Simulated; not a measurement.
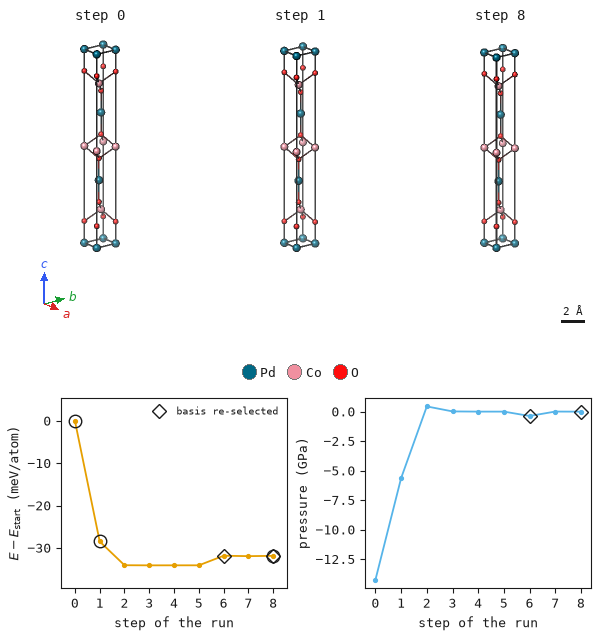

Frames of a relaxation of a crystal of CoPdO$_{2}$ (set up in R-3m), marked on the history of the run. A ball-and-stick model of the conventional cell (3 times the calculation's cell), seen slightly off an axis. Lengths and directions refer to the drawn axes.

The run lets cell and atoms move.

Computed with an electronic-structure code, Kohn-Sham DFT of a periodic cell, PBEsol with D3(BJ), built-in PAW.

The input:
```yaml
crystal:
  lattice:
    - [1.4316899074, 0.8265865534, 5.9577715763]
    - [-1.4316899074, 0.8265865534, 5.9577715763]
    - [0.0, -1.6531731068, 5.9577715763]
  atoms:
    - { symbol: Pd, position: [0.0, 0.0, 0.0] }
    - { symbol: Co, position: [0.5, 0.5, 0.5], spin: 2.0 }
    - { symbol: O, position: [0.112476, 0.112476, 0.112476] }
    - { symbol: O, position: [0.887524, 0.887524, 0.887524] }
hamiltonian:
  xc: pbesol
  pseudopotentials: { kind: paw }
  dispersion: d3bj
magnetization:
  spin_polarized: true
kpoints:
  mp_grid: { grid: [11, 11, 11] }
scf:
  occupations: { method: fermi_dirac, width: 0.05 }
output:
  forces: true
  stress: true
  eigenvalues: true
  write_density: true
  write_potential: true
  elf: true
  volumetric_format: npy
relax:
  f_tol: 0.01
  max_steps: 40
  cell: { stress_tol: 0.05 }
```

Command:
```bash
dft run input.yaml --threads 2 --pin off --max-ram 5632MiB --backend cpu --events-out ev --progress --plain --runs-dir out
```

**What happens along the run?**

No atom moves by more than 0.005 Å relative to the cell. The drawn cell changes as follows: a = b 2.863 → 2.794 Å (−2.4 %), c 17.873 → 17.563 Å (−1.7 %); the volume changes by −6.5 %. Near-neighbour distances that change, for instance: Co–O 1.916 → 1.874 Å, O–Pd 2.010 → 1.972 Å. The space group stays R-3m (No. 166). Over 6 accepted moves (8 points after the start) the energy falls by 31.9 meV per atom. The largest force component goes from 0.24 to 0.00017 eV/Å. Pressure: −14.24 GPa at the start and 0.00 GPa at the end. The SCF was repeated twice at an unchanged geometry on a basis and grid sized afresh for the cell, which shifted the energy by 2.3 meV per atom at most. The program noted that the starting moments weren't kept. The run took 4 min on 2 threads of Intel(R) Xeon(R) Processor @ 2.50GHz (Skylake/Cascade Lake), on a shared host, peak memory 0.6 GiB. Energy changes below include the shifts from bases selected anew. From step 0 to 1: volume −4.3 %, energy −28.5 meV per atom. From step 1 to 8: volume −2.3 %, energy −3.4 meV per atom.

Limits of the set-up: only the magnetic order of this start and cell was tried (total moment 0.0 μB per cell).
